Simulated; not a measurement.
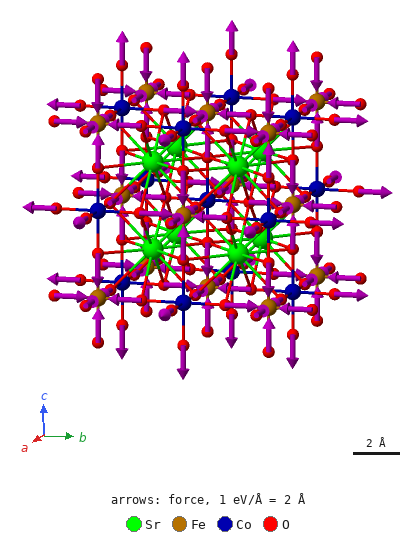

Starting geometry of a crystal of Sr₂FeCoO₆ (built on the database_166 type) (coarse preliminary run) with the computed forces as purple arrows. Style: ball-and-stick. Shown: the conventional cell (4 times the calculation's cell), slightly off an axis. Lengths and directions refer to the drawn axes.

Case: structure listed in a database for this formula (R-3m, No. 166).

All numbers below come from DFT PBE, scalar-relativistic, plane waves, PAW. Set-up: plane-wave cutoff 420 eV; k-point mesh 6 × 6 × 6; occupations gaussian; smearing width 0.1 eV; collinear spin; cell and atoms relaxed; force threshold 0.04 eV/Å; at most 70 steps.

> Is this structure relaxed? If not, where do the atoms go?

It isn't relaxed: the largest force vector, on O atoms, is 0.77 eV/Å. The atoms end up moving mostly along the starting forces (cosine between the two patterns 1.00). The energy falls by 0.184 eV per cell of the calculation in 3 accepted moves (4 points after the start). Largest force component: 0.62 eV/Å at the start, 0.013 eV/Å at the end. The pressure goes from −4.56 to −0.04 GPa. The SCF was repeated once at an unchanged geometry on a basis and grid sized afresh for the cell, which shifted the energy by 13.9 meV per cell of the calculation at most. The largest moves relative to the cell, 0.047 Å, are those of O atoms. By element the largest moves are O 0.047 Å, Sr 0.001 Å. Fe and Co stay in place. The volume changes by −3.4 %, with a = b = c 7.753 → 7.664 Å (−1.2 %), α 90.2° → 90.0°, β 89.8° → 90.0°, γ 89.8° → 90.0°. Among the contacts that change: Fe–O 1.974 → 1.905 Å, O–Sr 2.745 → 2.710 Å, Co–O 1.902 → 1.927 Å. The space group (tolerance 0.01 Å) goes from R-3m (No. 166) to Fm-3m (No. 225). The run took 85 s on 1 thread of Intel(R) Xeon(R) 6975P-C (Granite Rapids), with other jobs on the host, peak memory 0.71 GiB.
